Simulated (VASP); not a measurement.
**Energy of LiCl along an even scaling of the cell**

System: LiCl (Fm-3m, 2 atoms in the cell).
Method: Kohn-Sham DFT of a periodic cell, PBE, VASP PAW PBE potentials, recommended, no spin polarisation (VASP 6.6.1).

The 7 runs differ only in the geometry, by an even scaling of the cell at fixed fractional positions. The structure derives from an entry of the Crystallography Open Database.

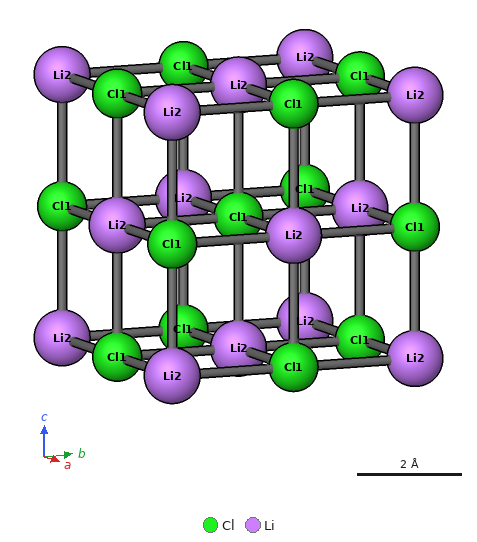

Figure 1. The structure of run 4 (ball-and-stick view of the cell 4 times as large as that of the calculation, set on its symmetry axes, seen slightly off an axis; atoms are numbered from 1 in the order of the input).

**INCAR of run 4**
```
  PREC = Accurate
  ENCUT = 520
  EDIFF = 1E-7
  ISMEAR = -1
  SIGMA = 0.05
  LREAL = F
  LASPH = T
  NELM = 60
  ALGO = Normal
  ISIF = 2
  LWAVE = F
  LCHARG = T
  GGA = PE
  LELF = T
  LVHAR = T
  NBANDS = 12
```

**KPOINTS of run 4**
```
regular mesh
0
Gamma
  9 9 9
```

**POSCAR of run 4**
```
LiCl
1.0
    0.0000000000      2.5647700000      2.5647700000
    2.5647700000      0.0000000000      2.5647700000
    2.5647700000      2.5647700000      0.0000000000
Cl Li
1 1
Direct
    0.5000000000      0.5000000000      0.5000000000
    0.0000000000      0.0000000000      0.0000000000
```

Command:
```bash
cat potpaw_PBE.64/Cl/POTCAR potpaw_PBE.64/Li_sv/POTCAR > POTCAR
mpirun -np 1 vasp_std > vasp.out
```

Lattice vectors (Å) and fractional positions of run 4:
```
   0.000000    2.564770    2.564770
   2.564770    0.000000    2.564770
   2.564770    2.564770    0.000000
Cl  0.500000  0.500000  0.500000
Li  0.000000  0.000000  0.000000
```

Run 2 has the same physical settings and fractional positions; its lattice vectors (Å) are:
```
   0.000000    2.530107    2.530107
   2.530107    0.000000    2.530107
   2.530107    2.530107    0.000000
```

**Results, with one run withheld**

```tsv
run	volume per atom (Å³)	free energy per atom, from the lowest run given (meV)	pressure (GPa)	gap on the mesh (eV)
1	15.859	9.58	2.63	6.71
2	16.196	?	?	?
3	16.534	1.64	0.99	6.46
4	16.871	0.12	0.29	6.34
5	17.209	0.00	−0.34	6.23
6	17.546	1.14	−0.91	6.12
7	17.883	3.43	−1.43	6.02
```

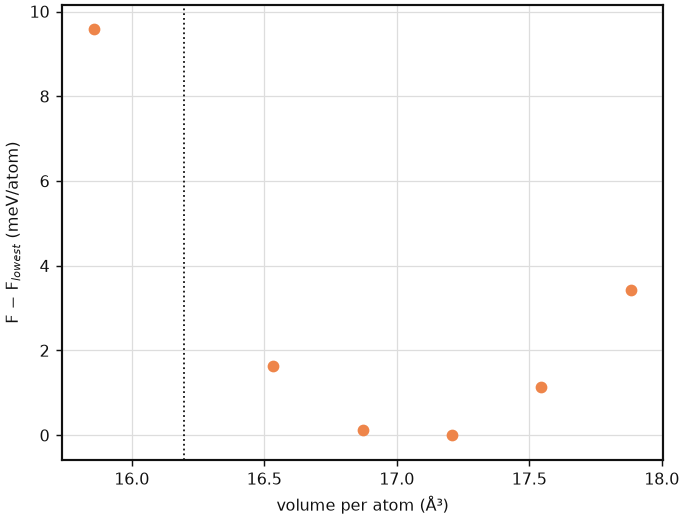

Figure 2. Free energy per atom of the runs given; the dotted line marks run 2.

Fit the runs given and predict run 2.

A cubic polynomial in V^(−2/3) (the Birch–Murnaghan form), fitted to the 6 runs given, misses them by under 0.01 meV per atom. With x = V^(−2/3) − 0.15148 Å⁻², it reads F = −0.0476 + 212.48 x + 1.6772e+05 x² + 2.0579e+05 x³ (meV per atom). At run 2 it gives 4.74 meV per atom, and the run itself gives 4.75. The slope of the fit gives a pressure −dF/dV of 1.87 GPa there, and the run prints 1.77 GPa. The two needn't agree exactly: the fit is approximate, and the printed stress carries an error of its own. The fit has its minimum at 17.069 Å³ per atom, where V d²F/dV² gives 31.8 GPa: the bulk modulus at this level, since symmetry fixes the shape and the positions. The gap on the mesh goes, without turning, from 6.71 eV in run 1 to 6.02 eV in run 7; run 2 has 6.58 eV. These are gaps of this functional on this mesh, which can miss the band edges; they aren't the measured gap.

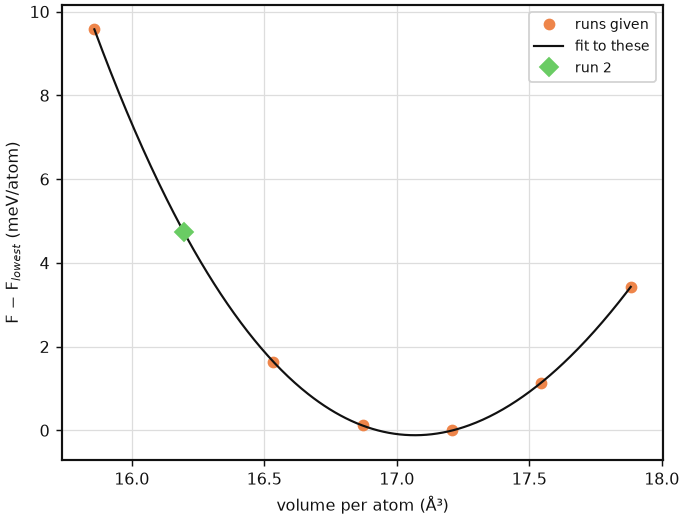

Figure 3. The fit and the withheld run.

**OSZICAR and lines of OUTCAR (run 2)**
```
N       E                     dE             d eps       ncg     rms          rms(c)
DAV:   1     0.406840259817E+02    0.40684E+02   -0.41156E+03   840   0.775E+02
DAV:   2    -0.498060795932E+01   -0.45665E+02   -0.43361E+02  1028   0.144E+02
DAV:   3    -0.737025020281E+01   -0.23896E+01   -0.23817E+01  1128   0.337E+01
DAV:   4    -0.743715762576E+01   -0.66907E-01   -0.66865E-01  1148   0.577E+00
DAV:   5    -0.743788326467E+01   -0.72564E-03   -0.72563E-03  1132   0.548E-01    0.244E+00
DAV:   6    -0.737125902201E+01    0.66624E-01   -0.14053E-01  1036   0.177E+00    0.174E+00
DAV:   7    -0.737268420810E+01   -0.14252E-02   -0.47667E-02  1240   0.116E+00    0.933E-01
DAV:   8    -0.737647677272E+01   -0.37926E-02   -0.58195E-03  1000   0.528E-01    0.152E-01
DAV:   9    -0.737643859206E+01    0.38181E-04   -0.17019E-04  1064   0.914E-02    0.506E-02
DAV:  10    -0.737648177002E+01   -0.43178E-04   -0.10182E-04   980   0.682E-02    0.492E-02
DAV:  11    -0.737648704032E+01   -0.52703E-05   -0.11621E-05  1092   0.218E-02    0.213E-03
DAV:  12    -0.737648782816E+01   -0.78784E-06   -0.41352E-07  1040   0.484E-03    0.471E-03
DAV:  13    -0.737648760705E+01    0.22111E-06   -0.14548E-07   956   0.247E-03    0.402E-04
DAV:  14    -0.737648769204E+01   -0.84993E-07   -0.30224E-09   508   0.455E-04
   1 F= -.73764877E+01 E0= -.73764877E+01  d E =-.990150E-11
[... from OUTCAR:]
  free energy    TOTEN  =        -7.37648769 eV
  energy without entropy =       -7.37648769  energy(sigma->0) =       -7.37648769
 E-fermi :   2.0482     XC(G=0):  -8.9083     alpha+bet :-10.4289
  free  energy   TOTEN  =        -7.3764876920 eV
  energy  without entropy=       -7.3764876920  energy(sigma->0) =       -7.37648769
```

Wall time of the runs with 2 atoms in the input: PBE single point, 10 s; PBE equation of state (6 runs), 9.2 to 13 s each. They ran on one MPI rank of Intel Xeon 6975P-C (Granite Rapids). This isn't a like-for-like benchmark. The hosts were shared with other jobs, which can slow a run.
